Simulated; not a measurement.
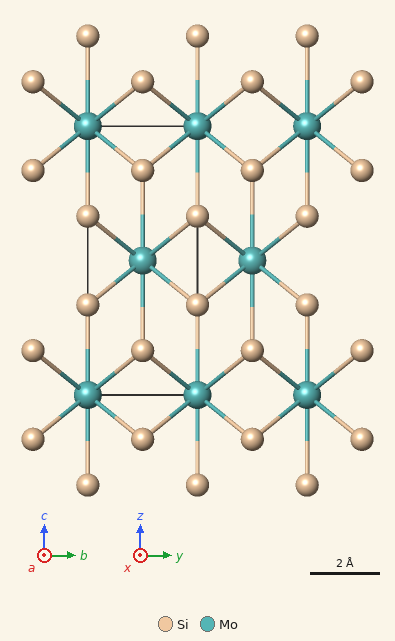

A scan of crystalline Si2Mo (I4/mmm): the cell is strained along z alone, with the atoms kept at their fractional coordinates. x, y and z are the Cartesian axes of the input. The picture shows the reference cell. The picture is a ball-and-stick view of the conventional cell (2 times the calculation's cell), repeated 2 × 2 × 1 with one cell outlined, seen along the a axis. Lengths and directions refer to the drawn axes.

Computed with an electronic-structure code, DFT PBEsol, scalar-relativistic, plane waves, PAW. Settings: plane-wave cutoff 420 eV; k-point mesh 20 × 20 × 20; occupations gaussian; smearing width 0.15 eV; no spin polarisation. Energies (free energies at the smearing named) are counted from the relaxed crystal.

Input file:
```yaml
crystal:
  lattice:
    - [-1.595035085, 1.595035085, 3.9106920018]
    - [1.595035085, -1.595035085, 3.9106920018]
    - [1.595035085, 1.595035085, -3.9106920018]
  atoms:
    - { symbol: Si, position: [0.3350596647, 0.3350596647, 0.0] }
    - { symbol: Si, position: [0.6649403353, 0.6649403353, 0.0] }
    - { symbol: Mo, position: [0.0, 0.0, 0.0] }
basis:
  ecutwfc: 420
kpoints:
  mp_grid: { grid: [20, 20, 20] }
hamiltonian:
  xc: pbesol
scf:
  occupations: { method: gaussian, width: 0.15 }
output:
  forces: true
  stress: true
  eigenvalues: true
  write_density: true
  write_potential: true
  elf: true
  volumetric_format: npy
```

Command:
```bash
dft run input.yaml --threads 1 --pin off --max-ram 2560MiB --backend cpu --events-out ev --progress --plain --runs-dir out
```

> What energies does the calculation give (the strain: −0.0600, −0.0450, −0.0300, −0.0150, 0.0000, 0.0150, 0.0300, 0.0450, 0.0525, 0.0600)?

```tsv
strain	energy change (meV/atom)
−0.0600	93.4
−0.0450	50.2
−0.0300	21.3
−0.0150	5.1
0.0000	0.0
0.0150	4.8
0.0300	18.1
0.0450	39.0
0.0525	51.9
0.0600	66.3
```

The lowest computed point lies at the strain 0.00 (0.0 meV/atom). The curvature at zero strain, (1/V) d²E/dε², is about 530 GPa; it is C₃₃ with clamped ions. The distortion keeps the space group I4/mmm. At the strain −0.06 the cell of the drawing goes c 7.821 → 7.352 Å.

The computed profile:

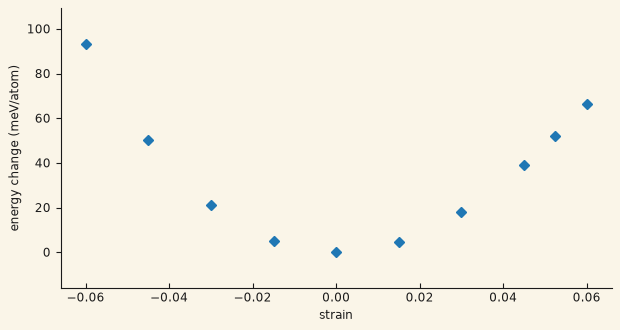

Run times: 10 of the runs behind this (PBEsol single point; inputs of 3 atoms) took 14 to 23 s of wall time each (median 17 s), on one thread of Intel Xeon Platinum 8488C (Sapphire Rapids). The hosts were shared, and the program was a development build.
